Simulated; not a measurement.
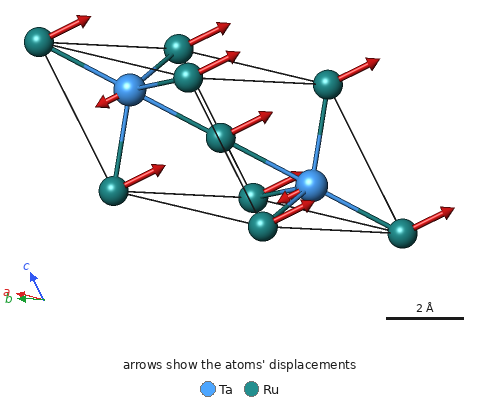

Phonons of a crystal of TaRu, space group Pm-3m (No. 221), at the zone centre of a doubled cell. The levels lie at 85 (×3), 124 (×3), 143 (×3) cm⁻¹. One mode is drawn. The red arrows are the displacements of the atoms (eigenvector over the root of the mass), of arbitrary overall length and sign. A ball-and-stick model of the cell of the calculation, seen from a free direction.

All numbers below come from DFT PBEsol, scalar-relativistic, plane waves, PAW. Set-up: plane-wave cutoff 420 eV; k-point mesh 16 × 16 × 16; occupations gaussian; smearing width 0.15 eV; no spin polarisation.

Which of these frequencies is the drawn mode's?

Answer. The level at 143 cm⁻¹. This is a triply degenerate mode (one member of the set is drawn), the highest level (the three translations aside). The Ru sublattice moves against the Ta sublattice, along [1 1 −1] of the drawn cell; the kinetic energy is shared as Ru 64 %, Ta 36 %. It repeats in both halves of the doubled cell: it is a zone-centre mode of the crystal.

Run time: the PBEsol phonon run behind this took 56 s (wall time) on 2 threads of AMD EPYC 7R43 (Zen 3), with a peak memory of 0.93 GiB. The command was `dft run input.yaml --threads 2 --pin off --max-ram 5120MiB --backend cpu --events-out ev --progress --plain --runs-dir out`. The host was shared, so the time is rough. The program was a development build.
